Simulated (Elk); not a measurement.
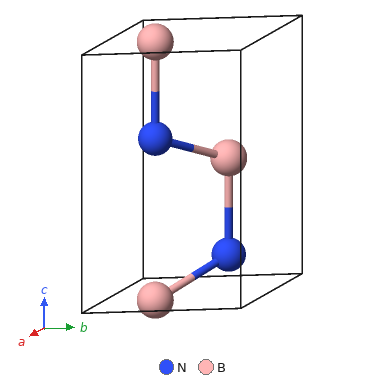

System: BN, space group P6_3mc (No. 186). The picture shows the conventional cell.

Starting cell:
```cif
data_structure
_symmetry_space_group_name_H-M 'P 1'
_symmetry_Int_Tables_number 1
_cell_length_a 2.5539
_cell_length_b 2.5539
_cell_length_c 4.2269
_cell_angle_alpha 90.000
_cell_angle_beta 90.000
_cell_angle_gamma 120.000
_cell_volume 23.88
loop_
_atom_site_label
_atom_site_type_symbol
_atom_site_fract_x
_atom_site_fract_y
_atom_site_fract_z
_atom_site_occupancy
N1 N 0.33333 0.66667 0.12528 1
N2 N 0.66667 0.33333 0.62528 1
B1 B 0.33333 0.66667 0.49972 1
B2 B 0.66667 0.33333 0.99972 1
```

Calculation (Elk 11.2.3 (patched build)): all-electron LAPW DFT, no spin polarisation; energies at scaled volumes of the given cell, shape and fractions fixed, counted from the fit's minimum, third-order Birch-Murnaghan fit. Level: PBE.

```json
{"setting": "k mesh", "value": "12×12×6"}
{"setting": "occupations", "value": "Fermi–Dirac"}
{"setting": "smearing width", "value": "0.05 eV"}
{"setting": "potentials", "value": "APW+lo converged"}
{"setting": "program settings", "value": "rgkmax 10"}
```

What does the calculation give for the energy against volume? The volume takes the values 5.6110, 5.7303, 5.8497, 5.9691, 6.0885 Å³/atom.

A third-order Birch–Murnaghan fit gives V0 = 5.97 Å³/atom, B0 = 372 GPa and B′ = 3.7. The energy is 27.70 meV/atom at volume 5.6110 Å³/atom and 2.63 meV/atom at 6.0885 Å³/atom; the lowest computed point is at volume 5.9691 Å³/atom (0.00 meV/atom), and no other minimum shows among the points.

```tsv
volume (Å³/atom)	energy (meV/atom)
5.6110	27.70
5.7303	11.96
5.8497	2.93
5.9691	0.00
6.0885	2.63
```

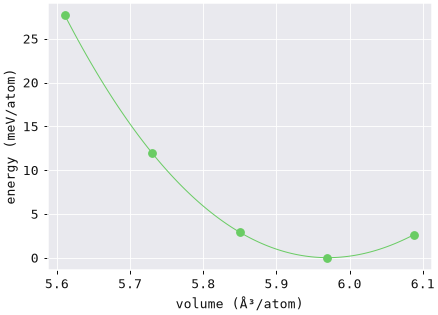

Caveats: the atomic fractions, and in a volume scan the shape, are frozen while scaling, which makes layered, chain and framework solids too stiff.

Timing: the PBE equation of state behind this (4 atoms in its input) took 49 min of wall time on 4 threads of AMD EPYC 9R45 (Zen 5). Launch command: `OMP_NUM_THREADS=4 elk`. The host was shared with other jobs, which can slow a run.
